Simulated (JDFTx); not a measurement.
Geometry relaxation, with input and output: ZnO (part 2 of 2)

Continued. System: ZnO (P6₃mc, 4 atoms in the cell). Method: Kohn-Sham DFT of a periodic cell, r2SCAN, SG15-PBE-1.2, no spin polarisation (JDFTx 1.7.0 (patched build)); cutoff 1088.45 eV, 4×4×2 k-mesh, fermi-dirac of 0.05 eV. The structure derives from an entry of the Crystallography Open Database.

Geometry of the input (Å; fractional positions):
```
3.2493  0.0000  0.0000
-1.6247  2.8140  0.0000
0.0000  0.0000  5.2057
Zn 0.6667  0.3333  0.0000
Zn 0.3333  0.6667  0.5000
O  0.3333  0.6667  0.8790
O  0.6667  0.3333  0.3790
```

### The program's output, continued
```
-------- Electronic minimization -----------
Will mix electronic and kinetic density at each iteration.
	FillingsUpdate:  mu: +0.378918402  nElectrons: 52.000000
	FillingsUpdate:  mu: +0.383179061  nElectrons: 52.000000
SCF: Cycle:  0   F: -432.445855756724370   dF: -1.619e-02   |Residual|: 5.994e-01   |deigs|: 5.656e-04
	FillingsUpdate:  mu: +0.381682332  nElectrons: 52.000000
SCF: Cycle:  1   F: -432.449001073187958   dF: -3.145e-03   |Residual|: 2.242e-01   |deigs|: 5.258e-03
	FillingsUpdate:  mu: +0.381326469  nElectrons: 52.000000
SCF: Cycle:  2   F: -432.449761901511806   dF: -7.608e-04   |Residual|: 3.619e-02   |deigs|: 2.422e-03
	FillingsUpdate:  mu: +0.381538050  nElectrons: 52.000000
SCF: Cycle:  3   F: -432.449776051046342   dF: -1.415e-05   |Residual|: 1.420e-02   |deigs|: 1.092e-03
	FillingsUpdate:  mu: +0.381561753  nElectrons: 52.000000
SCF: Cycle:  4   F: -432.449779069721444   dF: -3.019e-06   |Residual|: 1.273e-02   |deigs|: 1.731e-04
	FillingsUpdate:  mu: +0.381369011  nElectrons: 52.000000
SCF: Cycle:  5   F: -432.449779462815513   dF: -3.931e-07   |Residual|: 1.263e-02   |deigs|: 6.433e-04
	FillingsUpdate:  mu: +0.381402617  nElectrons: 52.000000
SCF: Cycle:  6   F: -432.449780472434043   dF: -1.010e-06   |Residual|: 5.356e-03   |deigs|: 2.469e-04
	FillingsUpdate:  mu: +0.381389632  nElectrons: 52.000000
SCF: Cycle:  7   F: -432.449780745451449   dF: -2.730e-07   |Residual|: 2.709e-03   |deigs|: 1.595e-04
	FillingsUpdate:  mu: +0.381382484  nElectrons: 52.000000
SCF: Cycle:  8   F: -432.449780786420888   dF: -4.097e-08   |Residual|: 2.198e-03   |deigs|: 2.615e-05
	FillingsUpdate:  mu: +0.381366148  nElectrons: 52.000000
SCF: Cycle:  9   F: -432.449780816053192   dF: -2.963e-08   |Residual|: 2.538e-04   |deigs|: 5.866e-05
	FillingsUpdate:  mu: +0.381364618  nElectrons: 52.000000
SCF: Cycle: 10   F: -432.449780818817715   dF: -2.765e-09   |Residual|: 2.580e-04   |deigs|: 5.015e-06
	FillingsUpdate:  mu: +0.381365622  nElectrons: 52.000000
SCF: Cycle: 11   F: -432.449780819328566   dF: -5.109e-10   |Residual|: 1.052e-04   |deigs|: 4.554e-06
	FillingsUpdate:  mu: +0.381366341  nElectrons: 52.000000
SCF: Cycle: 12   F: -432.449780819450439   dF: -1.219e-10   |Residual|: 2.151e-05   |deigs|: 3.304e-06
SCF: Converged (|Delta E|<1.000000e-09 for 2 iters).

Setting wave functions to eigenvectors of Hamiltonian
# Lattice vectors:
R =
[      6.12975     -3.06488            0  ]
[            0      5.30852            0  ]
[            0            0      9.83052  ]
unit cell volume = 319.885

# Strain tensor in Cartesian coordinates:
[  -0.00171799            0            0  ]
[            0  -0.00171799            0  ]
[            0            0 -0.000695409  ]

# Stress tensor in Cartesian coordinates [Eh/a0^3]:
[   1.0035e-05            0            0  ]
[            0   1.0035e-05            0  ]
[            0            0  6.54411e-06  ]

# Ionic positions in lattice coordinates:
ion Zn   0.666666666666667   0.333333333333333  -0.000765564088711 1
ion Zn   0.333333333333333   0.666666666666667   0.499234435911289 1
ion O   0.333333333333333   0.666666666666667   0.879775564088711 1
ion O   0.666666666666667   0.333333333333333   0.379775564088711 1

# Forces in Cartesian coordinates:
force Zn   0.000000000000000   0.000000000000000  -0.000174668708709 1
force Zn  -0.000000000000000  -0.000000000000000  -0.000174668708709 1
force O  -0.000000000000000  -0.000000000000000   0.000521742133537 1
force O   0.000000000000000   0.000000000000000   0.000521742133537 1

# Energy components:
   Eewald =     -254.0665603076017760
       EH =      151.7964948236857481
     Eloc =     -345.5849066374750009
      Enl =     -134.6346010628421936
      Exc =      -43.8211116359505937
       KE =      193.8609040152313412
-------------------------------------
     Etot =     -432.4497808049525247
       TS =        0.0000000144979055
-------------------------------------
        F =     -432.4497808194504387

LatticeMinimize: Iter:   2  F: -432.449780819450439  |grad|_K:  1.009e-03  alpha:  1.000e+00  linmin: -3.090e-01

-------- Electronic minimization -----------
Will mix electronic and kinetic density at each iteration.
	FillingsUpdate:  mu: +0.381366341  nElectrons: 52.000000
	FillingsUpdate:  mu: +0.382814810  nElectrons: 52.000000
SCF: Cycle:  0   F: -432.449534603400878   dF: -9.871e-04   |Residual|: 1.624e-01   |deigs|: 3.431e-05
	FillingsUpdate:  mu: +0.382305430  nElectrons: 52.000000
SCF: Cycle:  1   F: -432.449735261182866   dF: -2.007e-04   |Residual|: 6.053e-02   |deigs|: 1.783e-03
	FillingsUpdate:  mu: +0.382165982  nElectrons: 52.000000
[... 8 further cycles ...]
SCF: Cycle: 10   F: -432.449784523323387   dF: -4.792e-10   |Residual|: 1.178e-04   |deigs|: 5.045e-06
	FillingsUpdate:  mu: +0.382176256  nElectrons: 52.000000
SCF: Cycle: 11   F: -432.449784523403821   dF: -8.043e-11   |Residual|: 3.029e-05   |deigs|: 1.769e-06
SCF: Converged (|Delta E|<1.000000e-09 for 2 iters).

Setting wave functions to eigenvectors of Hamiltonian
# Lattice vectors:
R =
[      6.12747     -3.06373            0  ]
[            0      5.30654            0  ]
[            0            0      9.82636  ]
unit cell volume = 319.511

# Strain tensor in Cartesian coordinates:
[   -0.0020901            0            0  ]
[            0   -0.0020901            0  ]
[            0            0  -0.00111868  ]

# Stress tensor in Cartesian coordinates [Eh/a0^3]:
[  2.61615e-06            0            0  ]
[            0  2.61615e-06            0  ]
[            0            0  3.65634e-06  ]

# Ionic positions in lattice coordinates:
ion Zn   0.666666666666667   0.333333333333333  -0.000913048015334 1
ion Zn   0.333333333333333   0.666666666666667   0.499086951984666 1
ion O   0.333333333333333   0.666666666666667   0.879923048015334 1
ion O   0.666666666666667   0.333333333333333   0.379923048015334 1

# Forces in Cartesian coordinates:
force Zn   0.000000000000000   0.000000000000000  -0.000011113975703 1
force Zn  -0.000000000000000   0.000000000000000  -0.000011113975703 1
force O   0.000000000000000   0.000000000000000   0.000315871581372 1
force O  -0.000000000000000   0.000000000000000   0.000315871581372 1

# Energy components:
   Eewald =     -254.1655873366696881
       EH =      151.7322781301137979
     Eloc =     -345.4239255546451091
      Enl =     -134.6357133461882540
      Exc =      -43.8224256339116778
       KE =      193.8655892321201577
-------------------------------------
     Etot =     -432.4497845091806880
       TS =        0.0000000142231529
-------------------------------------
        F =     -432.4497845234038209

LatticeMinimize: Iter:   3  F: -432.449784523403821  |grad|_K:  4.072e-04  alpha:  1.000e+00  linmin: -4.032e-01

-------- Electronic minimization -----------
Will mix electronic and kinetic density at each iteration.
	FillingsUpdate:  mu: +0.382176256  nElectrons: 52.000000
	FillingsUpdate:  mu: +0.382626390  nElectrons: 52.000000
SCF: Cycle:  0   F: -432.449728439826004   dF: -2.594e-04   |Residual|: 7.182e-02   |deigs|: 8.825e-06
	FillingsUpdate:  mu: +0.382470616  nElectrons: 52.000000
SCF: Cycle:  1   F: -432.449772700124356   dF: -4.426e-05   |Residual|: 2.784e-02   |deigs|: 5.451e-04
	FillingsUpdate:  mu: +0.382418422  nElectrons: 52.000000
[... 7 further cycles ...]
SCF: Cycle:  9   F: -432.449785190239083   dF: -3.355e-10   |Residual|: 2.199e-05   |deigs|: 5.460e-06
	FillingsUpdate:  mu: +0.382424785  nElectrons: 52.000000
SCF: Cycle: 10   F: -432.449785190283990   dF: -4.491e-11   |Residual|: 1.509e-05   |deigs|: 1.717e-07
SCF: Converged (|Delta E|<1.000000e-09 for 2 iters).

Setting wave functions to eigenvectors of Hamiltonian
# Lattice vectors:
R =
[      6.12721     -3.06361            0  ]
[            0      5.30632            0  ]
[            0            0      9.82365  ]
unit cell volume = 319.396

# Strain tensor in Cartesian coordinates:
[  -0.00213155            0            0  ]
[            0  -0.00213155            0  ]
[            0            0  -0.00139379  ]

# Stress tensor in Cartesian coordinates [Eh/a0^3]:
[  5.89316e-07            0            0  ]
[            0  5.89316e-07            0  ]
[            0            0  2.23195e-06  ]

# Ionic positions in lattice coordinates:
ion Zn   0.666666666666667   0.333333333333333  -0.000988571793910 1
ion Zn   0.333333333333333   0.666666666666667   0.499011428206090 1
ion O   0.333333333333333   0.666666666666667   0.879998571793911 1
ion O   0.666666666666667   0.333333333333333   0.379998571793911 1

# Forces in Cartesian coordinates:
force Zn  -0.000000000000000  -0.000000000000000   0.000036911771229 1
force Zn  -0.000000000000000  -0.000000000000000   0.000036911771229 1
force O  -0.000000000000000  -0.000000000000000   0.000244153499588 1
force O   0.000000000000000   0.000000000000000   0.000244153499588 1

# Energy components:
   Eewald =     -254.1956023029744927
       EH =      151.7129203615485267
     Eloc =     -345.3752343599574601
      Enl =     -134.6360147045745066
      Exc =      -43.8228241665421479
       KE =      193.8669699963211883
-------------------------------------
     Etot =     -432.4497851761788638
       TS =        0.0000000141051321
-------------------------------------
        F =     -432.4497851902839898

LatticeMinimize: Iter:   4  F: -432.449785190283990  |grad|_K:  2.351e-04  alpha:  1.000e+00  linmin: -4.108e-01

-------- Electronic minimization -----------
Will mix electronic and kinetic density at each iteration.
	FillingsUpdate:  mu: +0.382424785  nElectrons: 52.000000
	FillingsUpdate:  mu: +0.382544052  nElectrons: 52.000000
SCF: Cycle:  0   F: -432.449727594828403   dF: -2.929e-04   |Residual|: 6.850e-02   |deigs|: 9.673e-06
	FillingsUpdate:  mu: +0.382505334  nElectrons: 52.000000
SCF: Cycle:  1   F: -432.449772826135586   dF: -4.523e-05   |Residual|: 2.674e-02   |deigs|: 1.729e-04
	FillingsUpdate:  mu: +0.382490983  nElectrons: 52.000000
[... 6 further cycles ...]
SCF: Cycle:  8   F: -432.449785549801391   dF: -3.698e-10   |Residual|: 8.398e-05   |deigs|: 2.073e-06
	FillingsUpdate:  mu: +0.382490137  nElectrons: 52.000000
SCF: Cycle:  9   F: -432.449785549905073   dF: -1.037e-10   |Residual|: 5.968e-05   |deigs|: 8.174e-07
SCF: Converged (|Delta E|<1.000000e-09 for 2 iters).

Setting wave functions to eigenvectors of Hamiltonian
# Lattice vectors:
R =
[       6.1278      -3.0639            0  ]
[            0      5.30683            0  ]
[            0            0      9.82087  ]
unit cell volume = 319.367

# Strain tensor in Cartesian coordinates:
[  -0.00203595            0            0  ]
[            0  -0.00203595            0  ]
[            0            0  -0.00167713  ]

# Stress tensor in Cartesian coordinates [Eh/a0^3]:
[  2.71121e-08            0            0  ]
[            0  2.71121e-08            0  ]
[            0            0  1.17006e-06  ]

# Ionic positions in lattice coordinates:
ion Zn   0.666666666666667   0.333333333333333  -0.001067488943344 1
ion Zn   0.333333333333333   0.666666666666667   0.498932511056656 1
ion O   0.333333333333333   0.666666666666667   0.880077488943344 1
ion O   0.666666666666667   0.333333333333333   0.380077488943344 1

# Forces in Cartesian coordinates:
force Zn  -0.000000000000000  -0.000000000000000   0.000029652888893 1
force Zn  -0.000000000000000  -0.000000000000000   0.000029652888893 1
force O   0.000000000000000  -0.000000000000000   0.000197840911298 1
force O   0.000000000000000   0.000000000000000   0.000197840911298 1

# Energy components:
   Eewald =     -254.2028166560789373
       EH =      151.7084414850715746
     Eloc =     -345.3636982990337287
      Enl =     -134.6360577993390848
      Exc =      -43.8229227800279659
       KE =      193.8672685135275913
-------------------------------------
     Etot =     -432.4497855358805509
       TS =        0.0000000140245245
-------------------------------------
        F =     -432.4497855499050729

LatticeMinimize: Iter:   5  F: -432.449785549905073  |grad|_K:  1.768e-04  alpha:  1.000e+00  linmin: -4.923e-01
LatticeMinimize: Converged (|Delta F|<1.000000e-06 for 2 iters).

Dumping 'run.eigStats' ...
	eMin: -4.314263 at state 0 ( [ +0.000000 +0.000000 +0.000000 ] spin 0 )
	HOMO: +0.358395 at state 0 ( [ +0.000000 +0.000000 +0.000000 ] spin 0 )
	mu  : +0.382490
	LUMO: +0.405143 at state 0 ( [ +0.000000 +0.000000 +0.000000 ] spin 0 )
	eMax: +0.923957 at state 4 ( [ +0.000000 +0.500000 +0.000000 ] spin 0 )
	HOMO-LUMO gap: +0.046747
	Optical gap  : +0.046747 at state 0 ( [ +0.000000 +0.000000 +0.000000 ] spin 0 )
Done!
```

### Trajectory as extended XYZ (Å, eV, eV/Å), 6 frames, from step=0 to step=5
```
4
Lattice="3.2493 0.0000 0.0000 -1.6247 2.8140 0.0000 0.0000 0.0000 5.2057" Properties=species:S:1:pos:R:3:forces:R:3 step=0 energy=-11767.55639
Zn    1.6247    0.9380    0.0000    0.0000   0.0000  -0.0724
Zn    0.0000    1.8760    2.6029    0.0000   0.0000  -0.0724
O     0.0000    1.8760    4.5759    0.0000   0.0000   0.0931
O     1.6247    0.9380    1.9730    0.0000   0.0000   0.0931
4
Lattice="3.2484 0.0000 0.0000 -1.6242 2.8132 0.0000 0.0000 0.0000 5.2055" Properties=species:S:1:pos:R:3:forces:R:3 step=1 energy=-11767.55684
Zn    1.6242    0.9377   -0.0009    0.0000   0.0000  -0.0577
Zn    0.0000    1.8754    2.6019    0.0000   0.0000  -0.0577
O     0.0000    1.8754    4.5766    0.0000   0.0000   0.0786
O     1.6242    0.9377    1.9738    0.0000   0.0000   0.0786
4
Lattice="3.2437 0.0000 0.0000 -1.6219 2.8091 0.0000 0.0000 0.0000 5.2021" Properties=species:S:1:pos:R:3:forces:R:3 step=2 energy=-11767.55802
Zn    1.6219    0.9364   -0.0040    0.0000   0.0000  -0.0090
Zn    0.0000    1.8728    2.5971    0.0000   0.0000  -0.0090
O     0.0000    1.8728    4.5767    0.0000   0.0000   0.0268
O     1.6219    0.9364    1.9756    0.0000   0.0000   0.0268
4
Lattice="3.2425 0.0000 0.0000 -1.6213 2.8081 0.0000 0.0000 0.0000 5.1999" Properties=species:S:1:pos:R:3:forces:R:3 step=3 energy=-11767.55812
Zn    1.6213    0.9360   -0.0047    0.0000   0.0000  -0.0006
Zn    0.0000    1.8721    2.5952    0.0000   0.0000  -0.0006
O     0.0000    1.8721    4.5755    0.0000   0.0000   0.0162
O     1.6213    0.9360    1.9756    0.0000   0.0000   0.0162
4
Lattice="3.2424 0.0000 0.0000 -1.6212 2.8080 0.0000 0.0000 0.0000 5.1985" Properties=species:S:1:pos:R:3:forces:R:3 step=4 energy=-11767.55814
Zn    1.6212    0.9360   -0.0051    0.0000   0.0000   0.0019
Zn    0.0000    1.8720    2.5941    0.0000   0.0000   0.0019
O     0.0000    1.8720    4.5746    0.0000   0.0000   0.0126
O     1.6212    0.9360    1.9754    0.0000   0.0000   0.0126
4
Lattice="3.2427 0.0000 0.0000 -1.6213 2.8083 0.0000 0.0000 0.0000 5.1970" Properties=species:S:1:pos:R:3:forces:R:3 step=5 energy=-11767.55815
Zn    1.6213    0.9361   -0.0055    0.0000   0.0000   0.0015
Zn    0.0000    1.8722    2.5929    0.0000   0.0000   0.0015
O     0.0000    1.8722    4.5737    0.0000   0.0000   0.0102
O     1.6213    0.9361    1.9753    0.0000   0.0000   0.0102
```

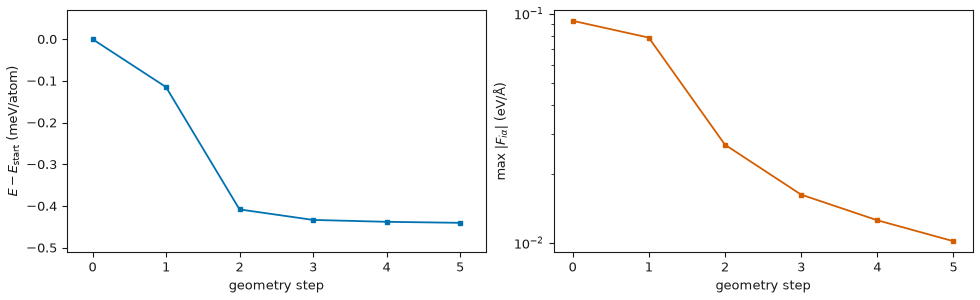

**Figure 1.** Progress of the relaxation, step by step (steps are counted from 0). After 5 geometry steps the energy has fallen by 0.4 meV per atom. The largest force component goes from 0.093 to 0.01 eV/Å. The largest moves relative to the cell, 0.006 Å, are those of Zn1, Zn2, O3 and O4. By element the largest moves are Zn 0.006 Å, O 0.006 Å. The volume changes by −0.6 %, with a = b 3.249 → 3.243 Å (−0.2 %), c 5.206 → 5.197 Å (−0.2 %). Distances before and after: Zn1–O4 1.973 → 1.981 Å, Zn1–O3 1.979 → 1.971 Å. The space group stays P6_3mc (No. 186). (Atoms are counted from 1 in the order of the input.)

Launch command: `jdftx -c 1 -i ZnO.in -o ZnO.out`.
